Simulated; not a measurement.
BP: geometry relaxation (part 3 of 3)

Continued. System: BP (slab, 14 atoms in the cell). Method: DFT PBEsol, scalar-relativistic, plane waves, PAW, no spin polarisation; cutoff 420 eV, 8×6×1 k-mesh, Gaussian smearing of 0.05 eV. The structure derives from an entry of the Crystallography Open Database. It belongs to a series of runs on one base structure; here: (1 1 0) slab, atoms relaxed.

Geometry of the input (Å; fractional positions):
```
3.1962  0.0000  0.0000
0.0000  4.5202  0.0000
0.0000  0.0000  24.5887
B  0.5000  0.5000  0.3050
P  0.0000  0.2500  0.3050
B  0.0000  0.0000  0.3700
P  0.5000  0.7500  0.3700
B  0.5000  0.5000  0.4350
P  0.0000  0.2500  0.4350
B  0.0000  0.0000  0.5000
P  0.5000  0.7500  0.5000
B  0.5000  0.5000  0.5650
P  0.0000  0.2500  0.5650
B  0.0000  0.0000  0.6300
P  0.5000  0.7500  0.6300
B  0.5000  0.5000  0.6950
P  0.0000  0.2500  0.6950
```

## Output, continued
```
  k-point 2: bands = ["-13.4348", "-12.7899", "-11.7943", "-11.5110", "-11.0366", "-10.6530", "-10.4171", "-7.0229", "-6.8942", "-5.5607", "-5.2170", "-4.2932", "-3.1829", "-2.5272", "-2.4430", "-2.1661", "-1.7676", "-1.5870", "-1.3493", "-1.1315", "-0.4955", "-0.4878", "-0.4607", "-0.4542", "-0.2857", "-0.1960", "0.5263", "0.7139", "2.4604", "2.7914", "3.4435", "4.1925", "4.5534", "4.8698", "5.2859", "5.3320", "5.5302", "5.5874", "6.1453", "6.3557", "6.3761", "6.4141"]
  k-point 19: bands = ["-10.7829", "-10.6542", "-10.2538", "-9.9922", "-9.5197", "-8.9373", "-8.6240", "-7.8575", "-7.6815", "-7.4604", "-7.1097", "-6.6247", "-6.6219", "-6.3791", "-4.3558", "-4.1625", "-3.7732", "-3.7049", "-3.0491", "-2.5140", "-2.4475", "-2.2049", "-1.4283", "-1.1340", "-0.8895", "-0.6550", "0.3346", "0.6487", "2.3176", "2.6937", "5.3066", "5.3688", "5.5722", "5.6767", "5.9207", "6.0105", "6.1099", "6.3069", "6.4358", "6.4510", "6.7840", "6.7858"]
--- Relaxed structure (6 steps of the walk, 6 accepted, 0 SCFs on fresh bases) ---
  F+E_penalty+E_count = -6251.13159337 eV   max|allowed force component| = 1.330e-2 eV/Å
  atoms:
    - { symbol: B, position: [0.49999999999999994, 0.4518284173697275, 0.31911709099196595] }
    - { symbol: P, position: [0.0, 0.24400473079849372, 0.2994347091140879] }
    - { symbol: B, position: [0.0, 0.009435551044334384, 0.3696022902607633] }
    - { symbol: P, position: [0.49999999999999994, 0.7656367849169692, 0.36988680311634015] }
    - { symbol: B, position: [0.49999999999999994, 0.5086118975734546, 0.43534699453067505] }
    - { symbol: P, position: [0.0, 0.2593978826739324, 0.4346498843194753] }
    - { symbol: B, position: [0.0, 0.010999632876167155, 0.4999999844943103] }
    - { symbol: P, position: [0.49999999999999994, 0.7611757477368093, 0.49999999843700543] }
    - { symbol: B, position: [0.49999999999999994, 0.5086115476471466, 0.5646529662639741] }
    - { symbol: P, position: [0.0, 0.25939748247510386, 0.5653501262541416] }
    - { symbol: B, position: [0.0, 0.009434649209605203, 0.6303977145201454] }
    - { symbol: P, position: [0.49999999999999994, 0.7656358047725519, 0.6301131874404526] }
    - { symbol: B, position: [0.49999999999999994, 0.4518268123075112, 0.680882905641065] }
    - { symbol: P, position: [0.0, 0.24400305859819235, 0.7005653446155973] }
```

## Trajectory as extended XYZ (Å, eV, eV/Å), 6 frames, from step=1 to step=6
```
14
Lattice="3.1962 0.0000 0.0000 0.0000 4.5202 0.0000 0.0000 0.0000 24.5887" Properties=species:S:1:pos:R:3:forces:R:3 step=1 energy=-6249.66702
B     1.5981    2.2601    7.5000    0.0000  -1.7133   2.3051
P     0.0000    1.1300    7.5000    0.0000   1.1293  -1.4736
B     0.0000    0.0000    9.0981    0.0000  -0.0419   0.4703
P     1.5981    3.3901    9.0981    0.0000   0.7953  -1.2638
B     1.5981    2.2601   10.6962    0.0000  -0.3315   0.0697
P     0.0000    1.1300   10.6962    0.0000   0.0100  -0.1260
B     0.0000    0.0000   12.2944    0.0000   0.0548   0.0000
P     1.5981    3.3901   12.2944    0.0000   0.2494   0.0000
B     1.5981    2.2601   13.8925    0.0000  -0.3315  -0.0697
P     0.0000    1.1300   13.8925    0.0000   0.0100   0.1260
B     0.0000    0.0000   15.4906    0.0000  -0.0419  -0.4703
P     1.5981    3.3901   15.4906    0.0000   0.7953   1.2638
B     1.5981    2.2601   17.0887    0.0000  -1.7133  -2.3051
P     0.0000    1.1300   17.0887    0.0000   1.1293   1.4736
14
Lattice="3.1962 0.0000 0.0000 0.0000 4.5202 0.0000 0.0000 0.0000 24.5887" Properties=species:S:1:pos:R:3:forces:R:3 step=2 energy=-6250.70794
B     1.5981    2.1424    7.6552    0.0000  -0.7168   1.4632
P     0.0000    1.0840    7.4239    0.0000   0.6962  -0.9793
B     0.0000    0.0343    9.0913    0.0000  -0.1047   0.3446
P     1.5981    3.4428    9.0923    0.0000   0.0948  -0.7865
B     1.5981    2.2848   10.6896    0.0000  -0.1470   0.1423
P     0.0000    1.1551   10.6905    0.0000   0.0883  -0.0962
B     0.0000    0.0277   12.2944    0.0000   0.0414   0.0000
P     1.5981    3.4166   12.2944    0.0000   0.1388   0.0000
B     1.5981    2.2848   13.8992    0.0000  -0.1470  -0.1423
P     0.0000    1.1551   13.8982    0.0000   0.0883   0.0962
B     0.0000    0.0343   15.4975    0.0000  -0.1047  -0.3446
P     1.5981    3.4428   15.4965    0.0000   0.0948   0.7865
B     1.5981    2.1424   16.9335    0.0000  -0.7168  -1.4632
P     0.0000    1.0840   17.1648    0.0000   0.6963   0.9793
14
Lattice="3.1962 0.0000 0.0000 0.0000 4.5202 0.0000 0.0000 0.0000 24.5887" Properties=species:S:1:pos:R:3:forces:R:3 step=3 energy=-6251.09721
B     1.5981    2.0299    7.8206    0.0000  -0.0852   0.0718
P     0.0000    1.0673    7.3459    0.0000   0.2214   0.1355
B     0.0000    0.0326    9.1104    0.0000   0.0855  -0.3415
P     1.5981    3.4505    9.0842    0.0000  -0.0531   0.1636
B     1.5981    2.3139   10.7238    0.0000   0.0382  -0.3503
P     0.0000    1.1935   10.6805    0.0000  -0.1074   0.2688
B     0.0000    0.0798   12.2944    0.0000  -0.0442   0.0000
P     1.5981    3.4757   12.2944    0.0000  -0.1536   0.0000
B     1.5981    2.3139   13.8649    0.0000   0.0382   0.3503
P     0.0000    1.1935   13.9082    0.0000  -0.1074  -0.2688
B     0.0000    0.0326   15.4783    0.0000   0.0855   0.3415
P     1.5981    3.4505   15.5046    0.0000  -0.0531  -0.1636
B     1.5981    2.0299   16.7681    0.0000  -0.0852  -0.0718
P     0.0000    1.0673   17.2429    0.0000   0.2214  -0.1355
14
Lattice="3.1962 0.0000 0.0000 0.0000 4.5202 0.0000 0.0000 0.0000 24.5887" Properties=species:S:1:pos:R:3:forces:R:3 step=4 energy=-6251.12895
B     1.5981    2.0499    7.8447    0.0000  -0.0077   0.0400
P     0.0000    1.1095    7.3610    0.0000  -0.0233   0.0328
B     0.0000    0.0475    9.0894    0.0000  -0.0533  -0.0097
P     1.5981    3.4633    9.1009    0.0000  -0.0030  -0.0988
B     1.5981    2.2928   10.7023    0.0000   0.0212   0.0745
P     0.0000    1.1678   10.6930    0.0000   0.0306  -0.0900
B     0.0000    0.0391   12.2944    0.0000   0.0160   0.0000
P     1.5981    3.4302   12.2944    0.0000   0.0550   0.0000
B     1.5981    2.2928   13.8864    0.0000   0.0212  -0.0745
P     0.0000    1.1678   13.8957    0.0000   0.0306   0.0900
B     0.0000    0.0475   15.4994    0.0000  -0.0533   0.0097
P     1.5981    3.4633   15.4878    0.0000  -0.0030   0.0987
B     1.5981    2.0499   16.7441    0.0000  -0.0077  -0.0400
P     0.0000    1.1095   17.2278    0.0000  -0.0233  -0.0328
14
Lattice="3.1962 0.0000 0.0000 0.0000 4.5202 0.0000 0.0000 0.0000 24.5887" Properties=species:S:1:pos:R:3:forces:R:3 step=5 energy=-6251.13159
B     1.5981    2.0423    7.8467    0.0000   0.0074   0.0063
P     0.0000    1.1029    7.3627    0.0000   0.0004   0.0016
B     0.0000    0.0427    9.0881    0.0000  -0.0132  -0.0081
P     1.5981    3.4608    9.0950    0.0000  -0.0016  -0.0123
B     1.5981    2.2990   10.7046    0.0000  -0.0052  -0.0004
P     0.0000    1.1725   10.6875    0.0000   0.0123   0.0021
B     0.0000    0.0497   12.2944    0.0000  -0.0081   0.0000
P     1.5981    3.4406   12.2944    0.0000   0.0078   0.0000
B     1.5981    2.2990   13.8841    0.0000  -0.0052   0.0005
P     0.0000    1.1725   13.9012    0.0000   0.0123  -0.0021
B     0.0000    0.0426   15.5007    0.0000  -0.0132   0.0081
P     1.5981    3.4608   15.4937    0.0000  -0.0016   0.0123
B     1.5981    2.0423   16.7420    0.0000   0.0074  -0.0063
P     0.0000    1.1029   17.2260    0.0000   0.0005  -0.0016
14
Lattice="3.1962 0.0000 0.0000 0.0000 4.5202 0.0000 0.0000 0.0000 24.5887" Properties=species:S:1:pos:R:3:forces:R:3 step=6 energy=-6251.13159
B     1.5981    2.0423    7.8467    0.0000   0.0074   0.0063
P     0.0000    1.1029    7.3627    0.0000   0.0005   0.0015
B     0.0000    0.0427    9.0881    0.0000  -0.0133  -0.0081
P     1.5981    3.4608    9.0950    0.0000  -0.0017  -0.0123
B     1.5981    2.2990   10.7046    0.0000  -0.0052  -0.0004
P     0.0000    1.1725   10.6875    0.0000   0.0124   0.0021
B     0.0000    0.0497   12.2944    0.0000  -0.0081   0.0000
P     1.5981    3.4406   12.2944    0.0000   0.0078   0.0000
B     1.5981    2.2990   13.8841    0.0000  -0.0052   0.0004
P     0.0000    1.1725   13.9012    0.0000   0.0124  -0.0021
B     0.0000    0.0426   15.5007    0.0000  -0.0133   0.0081
P     1.5981    3.4608   15.4937    0.0000  -0.0017   0.0123
B     1.5981    2.0423   16.7420    0.0000   0.0074  -0.0063
P     0.0000    1.1029   17.2260    0.0000   0.0005  -0.0015
```

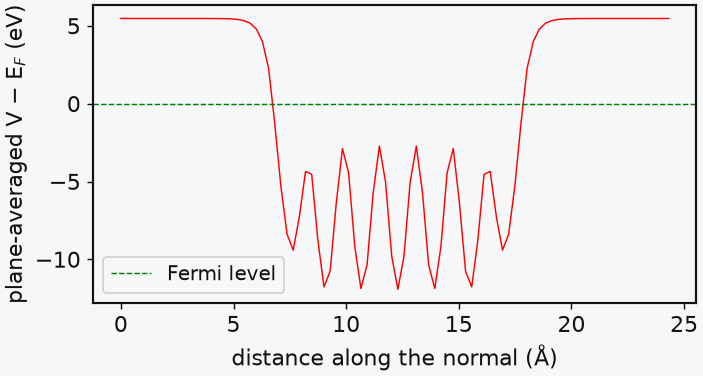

Figure 1. Plane average of the electrostatic potential energy of an electron across the cell, from the Fermi level. The vacuum level lies 5.48 eV above the Fermi level.

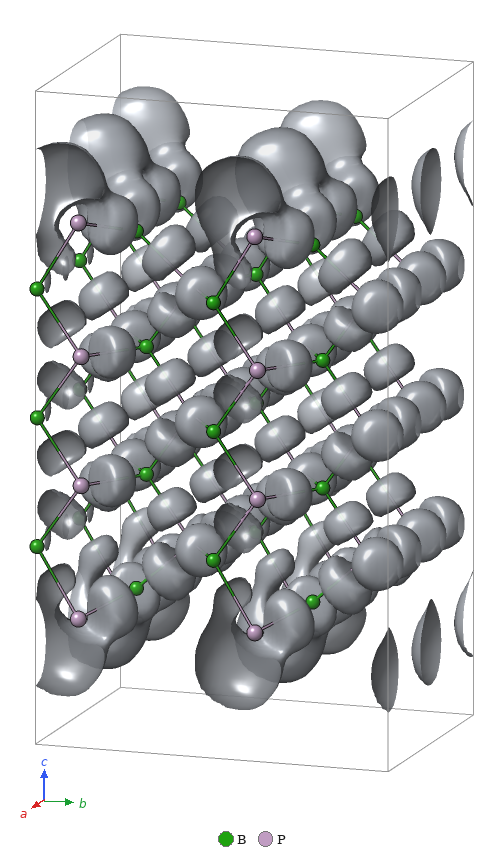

Figure 2. Isosurface of the electron localisation function at 0.75 (grey), seen slightly off an axis. Core shells and regions of very low density are left out. Sticks mark near contacts. Counts are for one cell; the picture repeats the cell along the surface.  Values along some short contacts: B–P (1.89 Å): the ELF peaks at about 0.95 between the atoms (localised, shared-pair bonding). B–P (1.94 Å): the ELF peaks at about 0.95 between the atoms (a shared electron pair). The fields are those of the smooth PAW valence density.

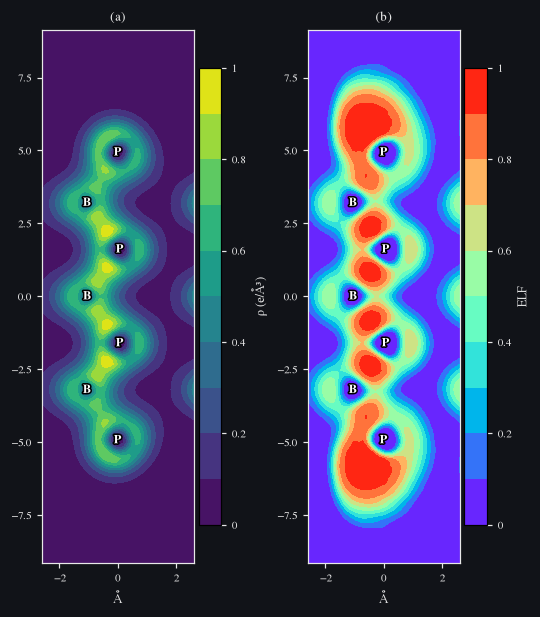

Figure 3. (a) valence pseudo-density; (b) ELF on the (100) plane of the calculation cell, a cut from vacuum to vacuum. B–P (1.96 Å): ρ at the midpoint is about 0.9 e/Å³; the ELF peaks at about 0.95 between the atoms (a shared electron pair). B–P (2.03 Å): the density is about 0.74 e/Å³ at the midpoint; the ELF peaks at about 0.90 between the atoms, which marks a shared electron pair. The density dies away to nearly zero in the vacuum.

## Summary

| quantity | value |
| --- | --- |
| outcome | converged |
| electrons treated | 56 |
| free energy | −6251.1316 eV |
| vacuum level above the Fermi level, top face | 5.48 eV |
| vacuum level above the Fermi level, bottom face | 5.48 eV |
| Fermi energy | 1.242 eV |
| gap on the k-point mesh | 0.12 eV |
| final volume | 355.25 Å³ |
| vacuum level above the Fermi level (upper face) | 5.48 eV |
| largest force (length of the vector) at the end | 0.016 eV/Å |
| wall time | 4.7 min |
| peak memory | 0.58 GiB |

Hardware: one thread of Arm Neoverse V1. The host was shared with other jobs. The program was a development build.
